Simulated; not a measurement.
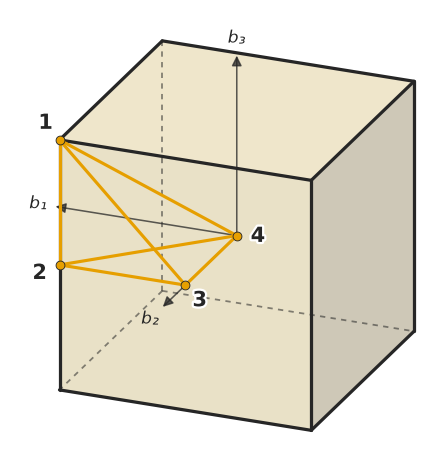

For WO3, the input geometry of an electronic-structure calculation (not necessarily at equilibrium): the first Brillouin zone of a simple cubic lattice (cP; extended symbol cP2) is drawn with its special points numbered. Symmetry computed with spglib at a tolerance of 0.002 Å; standard conventional cell.

a = 3.826 Å, b = 3.826 Å, c = 3.826 Å, α = 90.00°, β = 90.00°, γ = 90.00°.

Labels and path follow the convention of Hinuma et al. (2017), as computed by seekpath; the arrows show the directions of the reciprocal primitive vectors b₁, b₂, b₃, in which coordinates are given.

Q: Which special point is each number?

A:
```csv
no.,label,coordinates
1,R,"(1/2, 1/2, 1/2)"
2,M,"(1/2, 1/2, 0)"
3,X,"(0, 1/2, 0)"
4,Γ,"(0, 0, 0)"
```

Run time: a run of the PBE single point behind this (64 atoms in its input) took 12 s (wall time) on 4 threads of Arm Neoverse N1, with a peak memory of 1.2 GiB. The host was shared, so the time is rough. The program was a development build.
